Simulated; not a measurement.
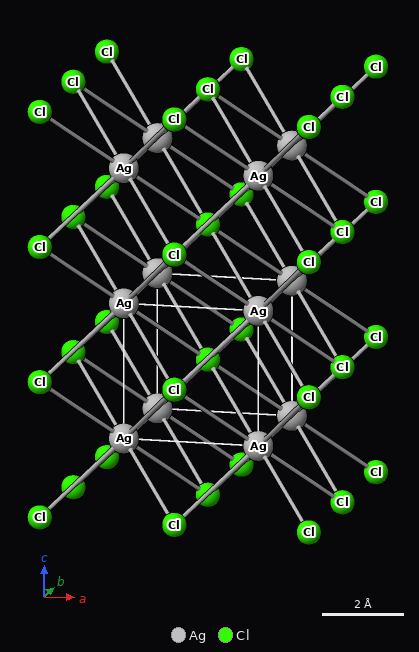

Reference structure: a symmetric starting cell of AgCl. The picture is a ball-and-stick view of the cell of the calculation, repeated 1 × 1 × 2 with one cell outlined, seen slightly off an axis.

The calculation used DFT PBE, scalar-relativistic, plane waves, PAW. (plane-wave cutoff 420 eV; k-point mesh 10 × 10 × 10; occupations gaussian; smearing width 0.05 eV; no spin polarisation)

Change: All lengths are scaled by +1.9 % (volume +5.8 %), the atoms keeping their fractional coordinates. No relaxation follows. The starting cell wasn't computed here and needn't be at equilibrium, so the pressure needn't be due to the change alone.

The input:
```yaml
crystal:
  lattice:
    - [3.498703391, 0.0, 0.0]
    - [0.0, 3.498703391, 0.0]
    - [0.0, 0.0, 3.498703391]
  atoms:
    - { symbol: Ag, position: [0.0, 0.0, 0.0] }
    - { symbol: Cl, position: [0.5, 0.5, 0.5] }
basis:
  ecutwfc: 420
kpoints:
  mp_grid: { grid: [10, 10, 10] }
hamiltonian:
  xc: pbe
scf:
  occupations: { method: gaussian, width: 0.05 }
output:
  forces: true
  stress: true
  eigenvalues: true
```

What is the effect?

Answer. The pressure is −2.4 GPa (not all of it need come from the change, since the unchanged cell can be under pressure at this level too). All forces vanish by symmetry. Among the bonded contacts that change: Ag–Cl 2.974 → 3.030 Å. The space group stays Pm-3m (No. 221).

The changed structure in the same view:

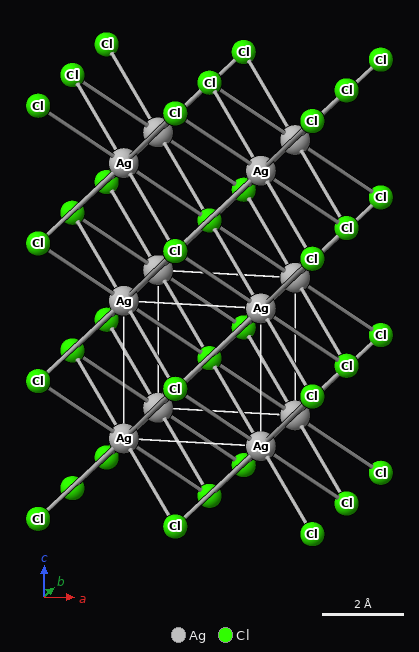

Timing: the PBE single point behind this (2 atoms in its input) needed 1.7 s of wall time on one thread (processor not recorded). The program was a development build.
